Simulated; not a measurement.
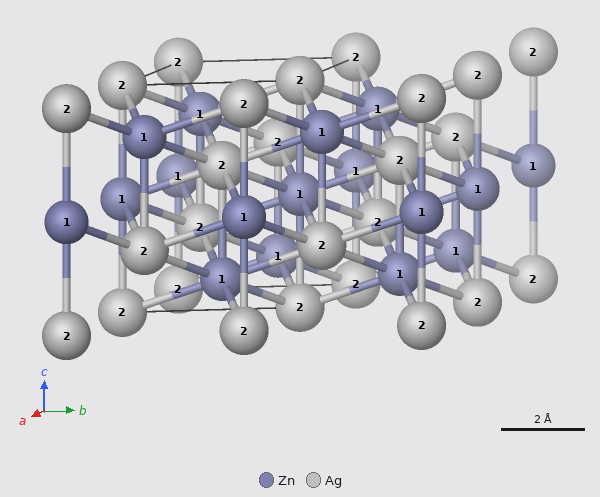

Figure 1. The input geometry (ball-and-stick view of the cell 3 times as large as that of the calculation, set on its symmetry axes, repeated 2 × 2 × 1, seen slightly off an axis; atoms are numbered from 1 in the order of the input). Near neighbours in the crystal (not all of them lie inside the picture): Zn has 8 Ag at 2.72 to 2.79 Å; Ag has 8 Zn at 2.72 to 2.79 Å.

Run report: ZnAg, band-structure calculation

The run: band-structure calculation of ZnAg (2 atoms in the cell). Method and program: DFT, LDA, all-electron LAPW, scalar-relativistic, no spin polarisation.

The structure derives from an entry of the Crystallography Open Database. It belongs to a series of runs on one base structure; here: equal xy, yz and zx shear strains of +2 %. Figures and captions count atoms from 1; the log counts them from 0 in places.

The program's output:
```
LAPW: plane waves up to 8.970 Å⁻¹, error target 2.5e-4 eV per atom; small_component_spin mean_spin; Zn in spheres of 1.335 Å, 20 of its electrons in bands, Dirac shells []; Ag in spheres of 1.380 Å, 29 of its electrons in bands, Dirac shells [] (how accurate: hamiltonian.pseudopotentials.lapw.basis_error, Limitations)
Engine: dft, x86_64-unknown-linux-gnu
Pseudopotentials: kind: all_electron
Pseudopotential: Zn, LAPW, valence charge 20, lapw/all_electron/scalar/gaussian/Zn, Koelling and Harmon's equation, gaussian nucleus
Pseudopotential: Ag, LAPW, valence charge 29, lapw/all_electron/scalar/gaussian/Ag, Koelling and Harmon's equation, gaussian nucleus
Functional definition: SPW92
  exchange = slater_x
  correlation = pw_c
Crystal: 2 atoms, lattice volume = 31.425 Å³
Basis set: ecut = 306.5264879887293 eV, 377 PW (Γ), exchange–correlation at level 2
Bands: 30, of which v1, the nominal top of the filled ones, is band 25 counted from 1 (24 counted from 0)
Symmetry: 12 space group operations
Space group: R-3m (ITA 166), of the structure as read, at distance tolerance 3.2e-5 Å
k-points: 189 of 1728
Non-local potential: Zn, projectors of the file, none
Non-local potential: Ag, projectors of the file, none
Initial density: superposition of atomic densities (chi_scale 0.1, normalization cell, long waves kept (reshape's long-wave potential 0.00 eV rms))
Initial wavefunctions: plane waves of lowest kinetic energy (no species holds an atomic orbital)
Functional: x = slater, c = lda
iter 1 solved again at ethr=3.17e-4 eV; its pass at ethr=1.00e-1 eV (dr2=1.55e-1 eV) is discarded
SCF iter   1: F=—  HF=-193324.988489 eV  |F-HF|=—  |Δ(HF+E_count)|=         —  Δρ=2.61e-2  dr2=1.56e-1  ethr=3.17e-4  ⟨swp⟩=2.8  Hψ=36200  notcnv=0
preconditioner: auto → Kerker (q_TF=auto, 2.938 Å⁻¹)  [metal: Δε(μ)=0.013 eV  Ē_g=13.132 eV  σ=0.030 eV  W_gap=0.10  n_scr=18 (ndim 8)  ℏωp=31.8 eV  f_vac=0.000  D(μ)=0.61/eV (n_scr^D=0)]
SCF iter   2: F=—  HF=-193324.629398 eV  |F-HF|=—  |Δ(HF+E_count)|=   3.59e-1  Δρ=8.11e-3  dr2=2.89e-2  ethr=3.17e-4  ⟨swp⟩=3.0  Hψ=17471  notcnv=0
SCF iter   3: F=—  HF=-193324.484237 eV  |F-HF|=—  |Δ(HF+E_count)|=   1.45e-1  Δρ=8.41e-3  dr2=1.88e-2  ethr=5.90e-5  ⟨swp⟩=2.0  Hψ=17075  notcnv=0
SCF iter   4: F=—  HF=-193324.476785 eV  |F-HF|=—  |Δ(HF+E_count)|=         —  Δρ=3.59e-3  dr2=4.13e-3  ethr=3.84e-5  ⟨swp⟩=2.0  Hψ=15869  notcnv=0
the basis was enlarged: its passes take 119.6 KiB over the memory plan, 1 of 1 planned eigensolver slots
SCF iter   5: F=—  HF=-193324.474037 eV  |F-HF|=—  |Δ(HF+E_count)|=   2.75e-3  Δρ=2.85e-3  dr2=2.84e-3  ethr=8.43e-6  ⟨swp⟩=2.0  Hψ=16045  notcnv=0
iter 6 solved again at ethr=4.64e-7 eV; its pass at ethr=5.79e-6 eV (dr2=2.27e-4 eV) is discarded
SCF iter   6: F=—  HF=-193324.474335 eV  |F-HF|=—  |Δ(HF+E_count)|=   2.98e-4  Δρ=7.94e-4  dr2=2.27e-4  ethr=4.64e-7  ⟨swp⟩=2.0  Hψ=27320  notcnv=0
SCF iter   7: F=—  HF=-193324.474325 eV  |F-HF|=—  |Δ(HF+E_count)|=   9.41e-6  Δρ=2.40e-4  dr2=1.45e-5  ethr=4.64e-7  ⟨swp⟩=2.0  Hψ=16045  notcnv=0
SCF iter   8: F=—  HF=-193324.474321 eV  |F-HF|=—  |Δ(HF+E_count)|=   3.76e-6  Δρ=4.62e-5  dr2=6.24e-7  ethr=2.97e-8  ⟨swp⟩=2.0  Hψ=16044  notcnv=0
SCF iter   9: F=-193324.474321 eV  HF=-193324.474321 eV  |F-HF|=2.88e-8  |Δ(HF+E_count)|=   1.01e-7  Δρ=1.20e-5  dr2=8.91e-8  ethr=1.27e-9  ⟨swp⟩=2.0  Hψ=16044  notcnv=0
SCF 1 converged in 9 iterations: F = -193324.474321 eV  dr2 = 8.91e-8
NSCF: frozen V_eff on 41 k-points
SCF converged after 9 iterations
Free energy (F): -193324.474321 eV
Harris-Foulkes:  -193324.474321 eV  (|F-HF|=2.88e-8)
Internal energy: -193324.472538 eV  (E = F + TS)
E sigma→0 (E₀):  -193324.473430 eV
Entropy (-TS):   -0.001783 eV (-0.891 meV/atom)
Fermi energy:    16.801785 eV
--- Per-component energies (eV) ---
  E_band       = -4127.280268
  E_kinetic    = 200742.562256
  E_xc         = -5808.331825
  E_electrostatic = -388258.702970  (all electrons and nuclei)
  E_smearing   = -0.001783  (= −TS)
  E_closure    = 0.000000  (closes the sum)
  E_atoms      = -193318.733782  (free atoms, spherical and without spin; not in F)
  Σ components = -193324.474321   (vs F -193324.474321, Δ=0.00e0)
  Basis errors (estimates in eV, not in F): energy 6.8e-5 per atom: plane waves 5.8e-5 (3.1e-5 summed), levels above the bands 6.8e-93, relativity 1.7e-9, radial functions 9.7e-6, core shells 1.8e-8; eigenvalues (radial functions only) 1.1e-6; not estimated: angular momenta, meshes, grids; target (lapw.basis_error) 2.5e-4; muffin-tin radii Zn 1.335 Å, Ag 1.380 Å
--- Forces (eV/Å), atoms counted from 1 ---
  atom   1  Zn     0.00000000     0.00000000     0.00000000
  atom   2  Ag     0.00000000    -0.00000000    -0.00000000
  max |Σ_I F_I| component: 2.30e-30 eV/Å
--- Stress (GPa, compression-positive) ---
       -7.929742      -1.119023      -1.119023
       -1.119023      -7.929742      -1.119023
       -1.119023      -1.119023      -7.929742
  P = ⅓ Tr σ = -7.9297 GPa (-79.297 kbar)
--- Band table (eV; the first three rows and the last of 189) ---
  k-point 0: bands = ["-339.3664", "-339.3664", "-339.3611", "-339.3541", "-339.3541", "-108.6946", "-75.6085", "-63.3197", "-63.3197", "-63.3177", "-39.1411", "-39.1411", "-39.1269", "7.2995", "8.8657", "8.8657", "9.4180", "9.4180", "9.4914", "11.3667", "11.3667", "12.5034", "12.5251", "12.5251", "22.0082", "22.0082", "22.1745", "26.8921", "27.9753", "27.9753"]
  k-point 1: bands = ["-339.3664", "-339.3664", "-339.3611", "-339.3541", "-339.3541", "-108.6946", "-75.6084", "-63.3198", "-63.3197", "-63.3177", "-39.1424", "-39.1409", "-39.1275", "7.4145", "8.8868", "8.8963", "9.4169", "9.4240", "9.4913", "11.3513", "11.3936", "12.4514", "12.4611", "12.5101", "21.1429", "22.2053", "22.3152", "27.2063", "27.9655", "28.7779"]
  k-point 2: bands = ["-339.3664", "-339.3664", "-339.3611", "-339.3541", "-339.3541", "-108.6946", "-75.6081", "-63.3200", "-63.3197", "-63.3178", "-39.1467", "-39.1405", "-39.1283", "7.7519", "8.9461", "8.9816", "9.4147", "9.4360", "9.4961", "11.3075", "11.4684", "12.2927", "12.2991", "12.4846", "19.3917", "22.7731", "22.8593", "27.4063", "27.9368", "30.9412"]
  k-point 188: bands = ["-339.3664", "-339.3664", "-339.3611", "-339.3541", "-339.3541", "-108.6944", "-75.6040", "-63.3213", "-63.3213", "-63.3194", "-39.1654", "-39.1654", "-39.1532", "9.1744", "9.1744", "9.1748", "9.7511", "9.7511", "10.6132", "10.6201", "10.6201", "12.9164", "12.9164", "18.2665", "20.6814", "21.0285", "21.0285", "21.2437", "21.6816", "21.6816"]
```

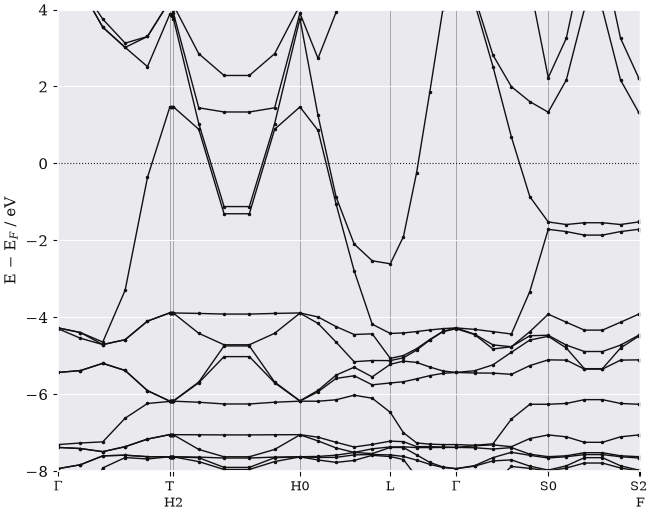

Figure 2. Band structure along Γ–T–H2–H0–L–Γ–S0–S2–F, with energies from the Fermi level. Bands cross the Fermi level: a metal at this level of theory.

The run was set up as follows.

The input:
```yaml
crystal:
  lattice:
    - [3.156, 0.03156, 0.03156]
    - [0.03156, 3.156, 0.03156]
    - [0.03156, 0.03156, 3.156]
  atoms:
    - { symbol: Zn, position: [0.5, 0.5, 0.5] }
    - { symbol: Ag, position: [0.0, 0.0, 0.0] }
kpoints:
  mp_grid: { grid: [12, 12, 12] }
  band_path:
    path:
      - [0.0, 0.0, 0.0]
      - [0.5, 0.5, 0.5]
      - [0.5193194925, 0.4806805075, 0.5]
      - [0.5, -0.4806805075, 0.4806805075]
      - [0.5, 0.0, 0.0]
      - [0.0, 0.0, 0.0]
      - [0.4903402537, -0.4903402537, 0.0]
      - [0.5096597463, 0.0, 0.4903402537]
      - [0.5, 0.0, 0.5]
    npoints: 5
scf:
  occupations: { method: fermi_dirac, width: 0.03 }
hamiltonian:
  xc: lda
  pseudopotentials: { kind: all_electron, lapw: { basis_error: 0.00025 } }
output:
  forces: true
  stress: true
  eigenvalues: true
```

Command:
```bash
dft run input.yaml --threads 1 --pin off --max-ram 3072MiB --backend cpu --events-out ev --progress --plain --runs-dir out
```

Key numbers:

- outcome: converged
- space group (tolerance 0.01 Å): R-3m (166)
- electrons in bands (core shells apart): 49
- free energy: −193324.4743 eV
- Fermi energy: 16.802 eV
- pressure: −7.93 GPa
- electronic character: metal
- largest force (length of the vector): under 0.001 eV/Å
- hardware: 1 thread of Intel Xeon (Granite Rapids), 32 GiB of memory available, shared host
- wall time: 31 s
- peak memory: 0.83 GiB

Notes:

The cell is under a tension of 7.9 GPa at this level, so it is not at its equilibrium volume.
